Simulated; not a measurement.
**Band-structure calculation of LaAlSi**

- system: LaAlSi (6 atoms in the cell)
- method: DFT PBEsol, scalar-relativistic, plane waves, PAW, no spin polarisation

The structure derives from a Materials Project entry.

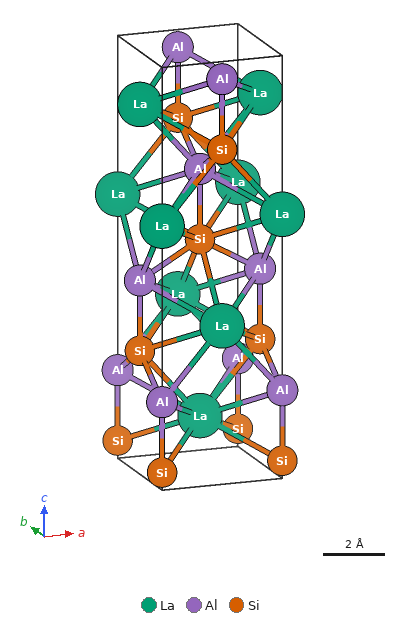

**Figure 1.** The structure (ball-and-stick view of the cell 2 times as large as that of the calculation, set on its symmetry axes, seen slightly off an axis).

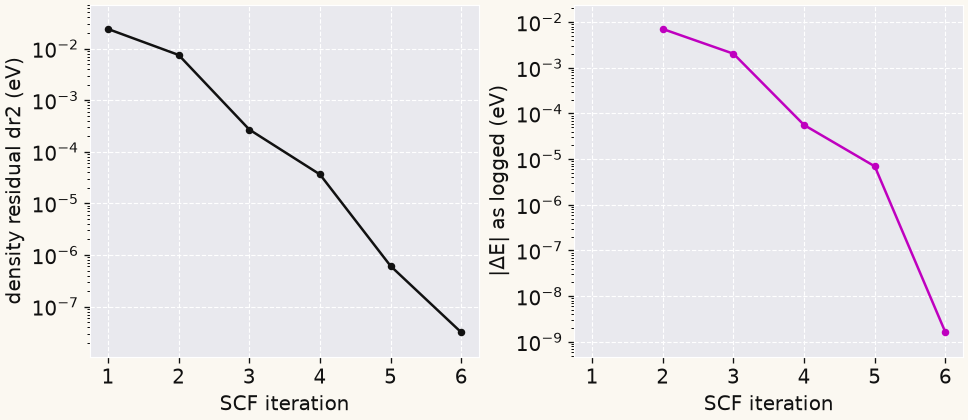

**Figure 2.** Convergence of the self-consistent field: density residual dr2 and size of the energy change against the SCF iteration. The residual falls at every step.

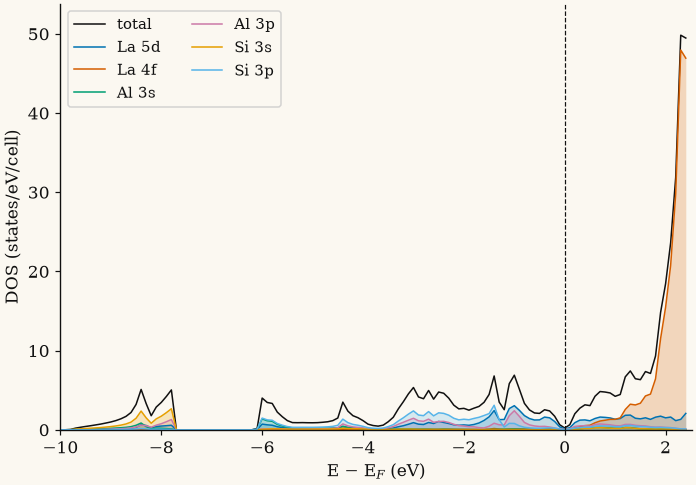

**Figure 3.** Density of states (projected on Löwdin-orthogonalised atomic shells), with energies from the Fermi level. There are states at the Fermi level: a metal at this level of theory.

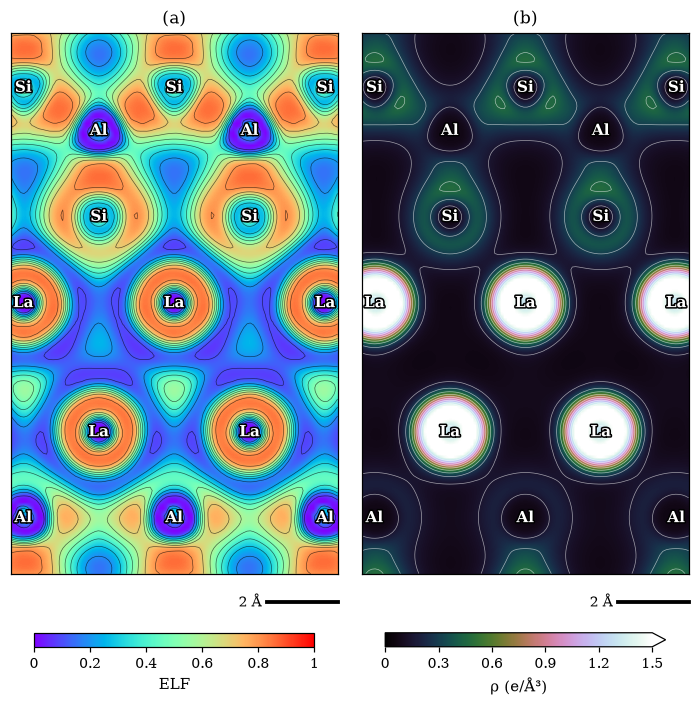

**Figure 4.** (a) electron localisation function; (b) valence electron density on the (100) plane of the conventional cell. Atoms in the plane: La, Al and Si. Al–Si (2.46 Å): ρ at the midpoint is about 0.38 e/Å³; the ELF peaks at about 0.85 between the atoms, as expected for localised, shared-pair bonding. La–Al (3.24 Å): ρ at the midpoint is about 0.15 e/Å³; the ELF peaks at about 0.50 in the valence shell of Al, 1.1 Å from its nucleus, and drops to about 0.15 between the two atoms; no localised pair between them. La–Si (3.24 Å): ρ at the midpoint is about 0.16 e/Å³; the ELF peaks at about 0.70 in the valence shell of Si, 1.0 Å from its nucleus, and drops to about 0.15 between the two atoms (a polar contact without a shared pair, in a metal). Away from the nuclei the density in this plane falls to 0.07 e/Å³ at its lowest. The strong features right at La lie inside the PAW spheres (semicore, d or f shells) and say nothing about bonding. In a PAW calculation such maps are meaningful between the atoms, not at the nuclei.

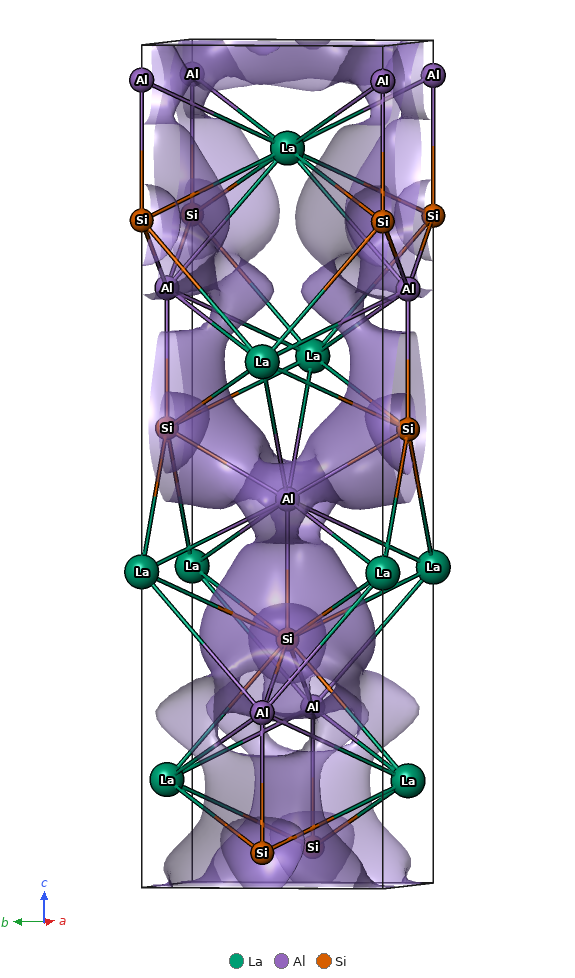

**Figure 5.** Isosurface of the electron localisation function at 0.6 (purple), seen at an oblique angle. Only the valence region is drawn (cores and ρ < 0.01 e/Å³ removed). Sticks mark near contacts. The outline is the cell set on symmetry axes. Values along the shortest contacts: Al–Si (2.43 Å): the ELF peaks at about 0.85 between the atoms, which marks a covalent bond. La–Al (3.24 Å): the ELF peaks at about 0.50 in the valence shell of Al, 1.1 Å from its nucleus, and drops to about 0.15 between the two atoms (no localised pair between them).

The input that produced these results follows, with the program's output.

**The input**
```yaml
crystal:
  lattice:
    - [-2.1359353137, 2.1359353137, 7.3088962954]
    - [2.1359353137, -2.1359353137, 7.3088962954]
    - [2.1359353137, 2.1359353137, -7.3088962954]
  atoms:
    - { symbol: La, position: [0.3747948944, 0.8747948944, 0.5] }
    - { symbol: La, position: [0.6247948944, 0.6247948944, 0.0] }
    - { symbol: Al, position: [0.2083626639, 0.2083626639, 0.0] }
    - { symbol: Al, position: [0.9583626639, 0.4583626639, 0.5] }
    - { symbol: Si, position: [0.7918414416, 0.2918414416, 0.5] }
    - { symbol: Si, position: [0.0418414416, 0.0418414416, 0.0] }
basis:
  ecutwfc: 420
kpoints:
  mp_grid: { grid: [12, 12, 12] }
  band_path:
    path:
      - [[0.0, 0.0, 0.0], [0.0, 0.0, 0.5], [0.25, 0.25, 0.25], [0.0, 0.5, 0.0], [0.0, 0.0, 0.0], [0.5, 0.5, -0.5], [0.27135072, 0.72864928, -0.27135072]]
      - [[-0.27135072, 0.27135072, 0.27135072], [0.0, 0.0, 0.0]]
      - [[0.0, 0.0, 0.5], [-0.04270145, 0.04270145, 0.5]]
      - [[0.5, 0.5, -0.04270145], [0.5, 0.5, -0.5]]
    npoints: 14
hamiltonian:
  xc: pbesol
scf:
  occupations: { method: gaussian, width: 0.1 }
  n_extra_bands: 15
output:
  forces: true
  stress: true
  eigenvalues: true
  populations: true
  dos: { projected: true, de: 0.02, nscf_kmesh: { grid: [18, 18, 18] } }
  bader: true
  write_density: true
  write_potential: true
  elf: true
  volumetric_format: npy
```

Run as:
```bash
dft run input.yaml --threads 4 --pin off --max-ram 10240MiB --backend cpu --events-out ev --progress --plain --runs-dir out
```

**Output**
```
basis.fft_grid_basis auto: the FFT boxes are laid along the combinations [[1, -1, 0], [0, 1, 0], [1, 0, 1]] of the cell's own vectors, 6.041, 7.909 and 4.272 Å long. The dense box has 45×54×30 points. Along the cell's own vectors, as sized, it would have 54×54×54, 2.16 times as many. Of the 8 symmetry operations that the crystal satisfies within crystal.symmetry.tolerance (time reversal apart; of a slab, those that keep its plane) the dense box along the cell's own vectors carries 8, and the one as laid loses 7 of those. basis.fft_grid_basis: typed keeps the cell's own vectors: state it where this run's energies or levels are differenced outside the engine with another run's, or held beside a run that keeps those vectors. Those combinations have planes normal to reciprocal vector 3, as the cell's own vectors have. Each planar average written beside output.write_density, output.write_potential has a row for each plane of the box: 30. The volumetric files lie along those combinations, not along the cell's own vectors: a cube or XSF file states them, and fields.json those of NumPy files.
La: projections on atomic orbitals take those of the free atom [Kr 4d10] 4f0 5s2 5p6 5d1 6s2, of charge +0.00 (hamiltonian.pseudopotentials.projection_atoms); the dataset's partial waves leave at most 1.9e-5 of an orbital's norm unspanned inside its sphere
scf.n_extra_bands = 15 over 18 filled bands (N_el = 36.0): the run solves 33 bands
Engine: dft, x86_64-unknown-linux-gnu
Pseudopotentials: kind: paw
Pseudopotential: La, paw, valence charge 11, recommended cutoff 420 eV (normal), La.paw
Pseudopotential: Al, paw, valence charge 3, recommended cutoff 420 eV (normal), Al.paw
Pseudopotential: Si, paw, valence charge 4, recommended cutoff 420 eV (normal), Si.paw
Functional definition: PBEsol
  exchange = pbesol_x
  correlation = pbesol_c
Crystal: 6 atoms, lattice volume = 133.379 Å³
Basis set: ecut = 420 eV, 2585 PW (Γ), FFT grids on a1−a2, a2, a1+a3, exchange–correlation on 90×108×60 points (8 copies of the dense FFT grid, shifted against one another)
Bands: 33, of which v1, the nominal top of the filled ones, is band 18 counted from 1 (17 counted from 0)
Symmetry: 8 space group operations
Space group: I41md (ITA 109), of the structure as read, at distance tolerance 5.1e-5 Å
k-points: 163 of 1728 (time reversal used)
Non-local potential: La, projectors of the file, l = 0: 3, l = 1: 2, l = 2: 2, l = 3: 3
Non-local potential: Al, projectors of the file, l = 0: 2, l = 1: 2, l = 2: 1
Non-local potential: Si, projectors of the file, l = 0: 2, l = 1: 2, l = 2: 2
PAW form: soft (Blöchl's): semilocal exchange-correlation on the pseudo side does not see the compensation charge
PAW frozen core: La, regenerated for the run's functional, and the local potential with it (the file was generated under x = pbe(κ = 0.804, μ = 0.2195149727645171), c = pbe(β = 0.06672455060314922))
PAW frozen core: Al, regenerated for the run's functional, and the local potential with it (the file was generated under x = pbe(κ = 0.804, μ = 0.2195149727645171), c = pbe(β = 0.06672455060314922))
PAW frozen core: Si, regenerated for the run's functional, and the local potential with it (the file was generated under x = pbe(κ = 0.804, μ = 0.2195149727645171), c = pbe(β = 0.06672455060314922))
PAW one-centre angular grid: La, 590 points (default); XC on 64 Gauss nodes
PAW one-centre angular grid: Al, 110 points (default); XC on 64 Gauss nodes
PAW one-centre angular grid: Si, 110 points (default); XC on 64 Gauss nodes
Initial density: superposition of atomic densities (neutral atoms: chi_scale 0, normalization atom), corrected by the library's trained network
Initial wavefunctions: pseudopotential atomic-orbital guess
Functional: x = pbesol(κ = 0.804, μ = 0.12345679012345678), c = pbesol(β = 0.046)
SCF iter   1: F=—  HF=-14618.840479 eV  |F-HF|=—  |Δ(HF+E_count)|=         —  Δρ=2.93e-3  dr2=2.39e-2  ethr=1.77e-3  ⟨swp⟩=6.1  Hψ=25936  notcnv=0
preconditioner: auto → Kerker (q_TF=auto, 2.193 Å⁻¹)  [metal: Δε(μ)=0.014 eV  Ē_g=10.344 eV  σ=0.100 eV  W_gap=0.08  n_scr=24 (ndim 8)  ℏωp=18.2 eV  f_vac=0.000  D(μ)=0.73/eV (n_scr^D=2)]
SCF iter   2: F=—  HF=-14618.833423 eV  |F-HF|=—  |Δ(HF+E_count)|=   7.06e-3  Δρ=1.69e-3  dr2=7.50e-3  ethr=6.64e-5  ⟨swp⟩=2.4  Hψ=9456  notcnv=0  defer=1
SCF iter   3: F=—  HF=-14618.831392 eV  |F-HF|=—  |Δ(HF+E_count)|=   2.03e-3  Δρ=3.33e-4  dr2=2.69e-4  ethr=2.08e-5  ⟨swp⟩=2.0  Hψ=6205  notcnv=0  defer=1
SCF iter   4: F=—  HF=-14618.831337 eV  |F-HF|=—  |Δ(HF+E_count)|=   5.57e-5  Δρ=1.34e-4  dr2=3.63e-5  ethr=7.46e-7  ⟨swp⟩=2.2  Hψ=5542  notcnv=0  defer=1
SCF iter   5: F=—  HF=-14618.831344 eV  |F-HF|=—  |Δ(HF+E_count)|=   6.95e-6  Δρ=2.20e-5  dr2=6.10e-7  ethr=1.01e-7  ⟨swp⟩=2.0  Hψ=5359  notcnv=0  defer=1
SCF iter   6: F=-14618.831344 eV  HF=-14618.831344 eV  |F-HF|=1.55e-8  |Δ(HF+E_count)|=   1.61e-9  Δρ=4.86e-6  dr2=3.16e-8  ethr=2.78e-10  ⟨swp⟩=13.7  Hψ=41394  notcnv=0
SCF 1 converged in 6 iterations: F = -14618.831344 eV  dr2 = 3.16e-8
  greatest PAW one-centre occupation: 0.972 electrons in one spin orbital (limit 2), on the La atom at site 0 (counted from 0), in its partial waves of l = 0
NSCF: frozen V_eff on 130 k-points
NSCF: frozen V_eff on 480 k-points
SCF converged after 6 iterations
Free energy (F): -14618.831344 eV
Harris-Foulkes:  -14618.831344 eV  (|F-HF|=1.55e-8)
Internal energy: -14618.827539 eV  (E = F + TS)
E sigma→0 (E₀):  -14618.829442 eV
Entropy (-TS):   -0.003804 eV (-0.634 meV/atom)
Fermi energy:    9.979638 eV
--- Per-component energies (eV) ---
  E_band       = -39.201284
  E_kinetic    = 513.390705
  E_local      = -704.792845  (includes V_loc(G=0)·N_el)
  E_nonlocal   = 265.350014
  E_hartree    = 238.800258
  E_xc         = -466.993374
  E_vxc        = -449.240228  (∫ρ·V_xc dr)
  E_paw        = -12564.309574  (= ΣΔE_a)
  E_vpaw       = -141.512836  (= ΣTr[D̂ρ^β])
  E_aug_tail   = 0.000007  (compensation charges beyond the density's cutoff)
  E_ewald      = -1900.713148
  E_core_change = 0.440418  (= ΣΔE_core)
  E_smearing   = -0.003804  (= −TS)
  E_closure    = -0.000000  (closes the sum)
  Σ components = -14618.831344   (vs F -14618.831344, Δ=0.00e0)
--- Forces (eV/Å), atoms counted from 1 ---
  atom   1  La     0.00000000    -0.00000000    -0.00050868
  atom   2  La     0.00000000     0.00000000    -0.00050868
  atom   3  Al    -0.00000000     0.00000000     0.00159655
  atom   4  Al     0.00000000    -0.00000000     0.00159655
  atom   5  Si     0.00000000    -0.00000000    -0.00108850
  atom   6  Si    -0.00000000     0.00000000    -0.00108850
  max |Σ_I F_I| component: 1.25e-6 eV/Å
--- Stress (GPa, compression-positive) ---
       -0.008122       0.000000       0.000000
        0.000000      -0.008122      -0.000000
        0.000000      -0.000000      -0.004056
  P = ⅓ Tr σ = -0.0068 GPa (-0.068 kbar)
--- Band table (eV; the first three rows and the last of 163) ---
  k-point 0: bands = ["-22.3752", "-22.3404", "-6.4380", "-6.0473", "-6.0473", "-6.0302", "-6.0302", "-5.9229", "0.1813", "2.1636", "3.8294", "7.7872", "7.7872", "7.9495", "8.4328", "8.6716", "8.6716", "9.4388", "10.2972", "10.6162", "11.1043", "11.5740", "11.5740", "11.6218", "11.6218", "11.8495", "12.0265", "12.3058", "12.3454", "12.4170", "12.4170", "12.5068", "12.5068"]
  k-point 1: bands = ["-22.3724", "-22.3389", "-6.4201", "-6.0752", "-6.0694", "-6.0630", "-6.0497", "-5.9192", "0.3224", "2.1845", "3.9134", "7.3121", "7.3214", "7.9852", "8.3451", "8.6943", "9.0089", "9.5908", "10.5092", "10.5713", "10.9173", "11.2182", "11.6250", "11.6500", "11.6876", "11.9712", "12.0800", "12.3009", "12.3415", "12.4047", "12.4121", "12.4947", "12.5226"]
  k-point 2: bands = ["-22.3646", "-22.3348", "-6.3721", "-6.1536", "-6.1305", "-6.1254", "-6.1003", "-5.9175", "0.6882", "2.2194", "4.0968", "6.5794", "6.7897", "7.5127", "8.1720", "8.7040", "9.7491", "9.7985", "10.2378", "10.2886", "10.6035", "11.2534", "11.6952", "11.8778", "11.9936", "11.9994", "12.1559", "12.2835", "12.3333", "12.3714", "12.3868", "12.4123", "12.5113"]
  k-point 162: bands = ["-22.3579", "-22.3579", "-6.1941", "-6.1941", "-6.0879", "-6.0879", "-5.9886", "-5.9886", "0.9349", "0.9349", "5.7299", "5.7299", "7.7831", "7.7831", "8.5239", "8.5239", "8.6244", "8.6244", "11.1146", "11.1146", "11.4159", "11.4159", "11.9729", "11.9729", "12.0278", "12.0278", "12.0471", "12.0471", "12.3947", "12.3947", "12.5366", "12.5366", "12.5877"]
--- Löwdin populations: 6 sites ---
  site symbol       q [e]
     0     La     10.8251
     1     La     10.8251
     2     Al      2.9620
     3     Al      2.9620
     4     Si      4.1363
     5     Si      4.1363
  spilling = 0.004252 (of n_electrons = 36.000000)
--- Bader charges: 6 sites ---
  site symbol  charge [e]  shift [e]
     0     La      1.1720     0.0000
     1     La      1.1720     0.0000
     2     Al      0.9700     0.0019
     3     Al      0.9700     0.0019
     4     Si     -2.1420     0.0019
     5     Si     -2.1419     0.0019
  estimated error of the sums over rays = 8.4e-4 e
```

**File populations.tsv**
```
# site	symbol	l	j	q
# orbitals = lowdin
# n_electrons = 36.000000
# spilling = 0.004252
# projection_atom_La: [Kr 4d10] 4f0 5s2 5p6 5d1 6s2
0	La	0_5S	-	1.902823
0	La	0_6S	-	0.354779
0	La	1_5P	-	5.944516
0	La	2_5D	-	2.470897
0	La	3_4F	-	0.152105
1	La	0_5S	-	1.902823
1	La	0_6S	-	0.354779
1	La	1_5P	-	5.944516
1	La	2_5D	-	2.470897
1	La	3_4F	-	0.152105
2	Al	0_3S	-	0.809252
2	Al	1_3P	-	2.152779
3	Al	0_3S	-	0.809252
3	Al	1_3P	-	2.152779
4	Si	0_3S	-	1.127077
4	Si	1_3P	-	3.009230
5	Si	0_3S	-	1.127077
5	Si	1_3P	-	3.009230
```

**Results in brief**

| quantity | value |
| --- | --- |
| outcome | converged |
| space group (tolerance 0.01 Å) | I4₁md (109) |
| electrons treated | 36 |
| free energy | −14618.8313 eV |
| Fermi energy | 9.980 eV |
| gap on the k-point mesh | none (metallic) |
| pressure | −0.01 GPa |
| largest force (length of the vector) | 0.002 eV/Å |
| hardware | 4 threads of Intel Xeon @ 2.50GHz (Skylake/Cascade Lake), 189 GiB of memory available, shared host |
| wall time | 3.4 min (CPU time 11 min) |
| peak memory | 1.5 GiB |
